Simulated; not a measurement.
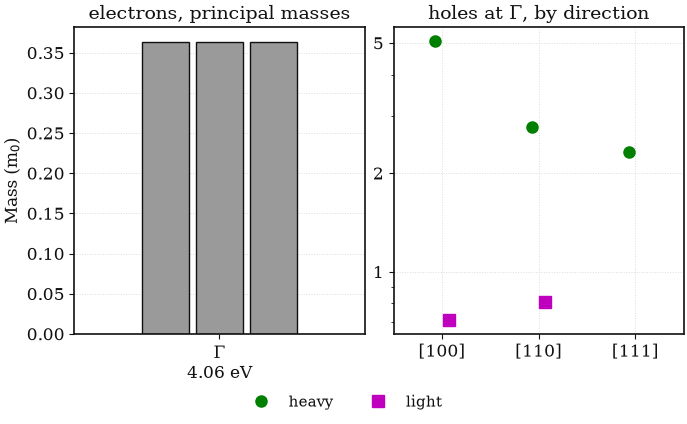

Effective masses at the band extrema of rocksalt RbBr, space group Fm-3m, 2 atoms in the primitive cell, in a cell relaxed beforehand (cubic a = 6.850 Å), in units of the free-electron mass, from finite differences of the levels. Left, the three principal masses of each conduction valley, with its energy above the valence top; right, the masses of the bands that meet at the valence top. The light hole along [111] is left out. Each mass comes from the mean inverse mass of a pair of spin states, which spin-orbit coupling splits away from the extremum where the crystal has no centre of inversion.

Level of theory: PBEsol, all-electron LAPW, spin-orbit coupling, no magnetisation, 6×6×6 k mesh, fixed occupations.

Hole masses: heavy 5.06 and light 0.712 along [100], heavy 2.32 along [111].

Estimate the light-hole mass along [111] from the Luttinger form.

Answer. Along [100] the inverse masses are γ1 ∓ 2γ2, so γ1 = 0.80 and γ2 = 0.30. Along [111] they are γ1 ∓ 2γ3 and add up to 2γ1, which gives a light mass of 0.854. The run gives 0.854, and γ3 = 0.18.

What are the masses of the lowest valley?

Answer. It lies at Γ, 4.06 eV above the valence top, and is isotropic with m* = 0.363.

Not shown: a further valence band at Γ, 0.502 eV under the top.

LDA, GGA and most meta-GGA functionals understate gaps. An understated gap makes light masses too light.

Run time: the run behind this (2 atoms in its input) took 26 s (wall time) on one thread of Arm Neoverse V2, with a peak memory of 0.33 GiB. The command was `dft run input.yaml --threads 1 --pin off --max-ram 3072MiB --backend cpu --events-out ev --progress --plain --runs-dir out`. The host was shared with other jobs. The program was a development build.
